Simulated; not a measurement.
Here is a crystal structure:

```
CELL_PARAMETERS angstrom
4.00000 0.00000 0.00000
-2.00000 3.46410 0.00000
0.00000 0.00000 24.65001
ATOMIC_POSITIONS crystal
In 0.00000 0.00000 0.78671
In 0.66667 0.33333 0.11193
In 0.33333 0.66667 0.44932
In 0.00000 0.00000 0.90027
In 0.66667 0.33333 0.22549
In 0.33333 0.66667 0.56288
Se 0.00000 0.00000 0.39753
Se 0.66667 0.33333 0.73492
Se 0.33333 0.66667 0.06014
Se 0.00000 0.00000 0.61464
Se 0.66667 0.33333 0.95203
Se 0.33333 0.66667 0.27725
```

Q: Interpret the file: composition, symmetry and coordination.

A: Chemical formula InSe. The symmetry is that of P3m1 (No. 156), on a primitive hexagonal lattice. The cell comprises 6 formula units: 6 In, 6 Se. Each In atom has three Se and one In in a distorted tetrahedral arrangement (2.64 Å to Se, 2.80 Å to In) around it. Se bonds to three In in a trigonal pyramidal arrangement at 2.64 Å. The bonds build InSe layers parallel to (001).

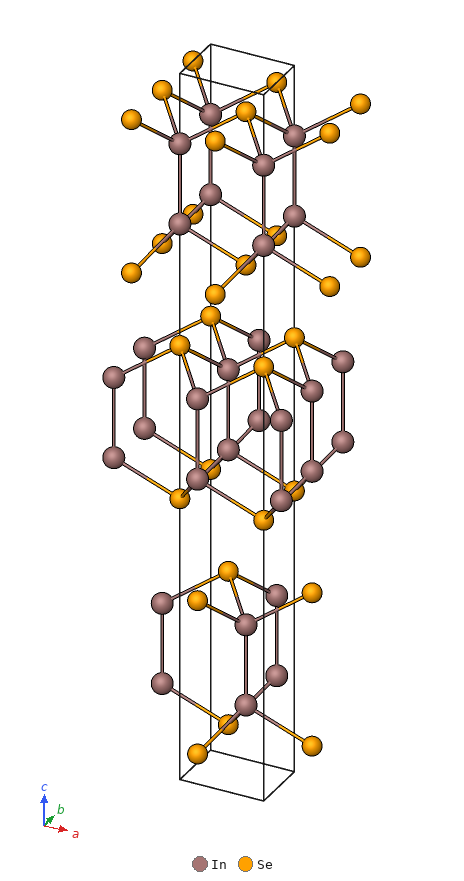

Crystal structure, ball-and-stick style, seen slightly off an axis. Lines trace the edges of the conventional unit cell. Atoms just outside the outline that bond to atoms inside are added.

Provenance: an entry, possibly a prediction, of the Crystallography Open Database. The cell was then strained or its atoms displaced on purpose. It was the input of a calculation with the program.

Cost: the r2SCAN single point behind this (12 atoms in its input) took 2.1 min of wall time on 2 threads of Intel Xeon at 2.5 GHz (Skylake/Cascade Lake), with a peak memory of 1.7 GiB. Launch command: `dft run input.yaml --threads 2 --pin off --max-ram 5120MiB --backend cpu --events-out ev --progress --plain --runs-dir out`. The host was shared, so the time is rough. The program was a development build.
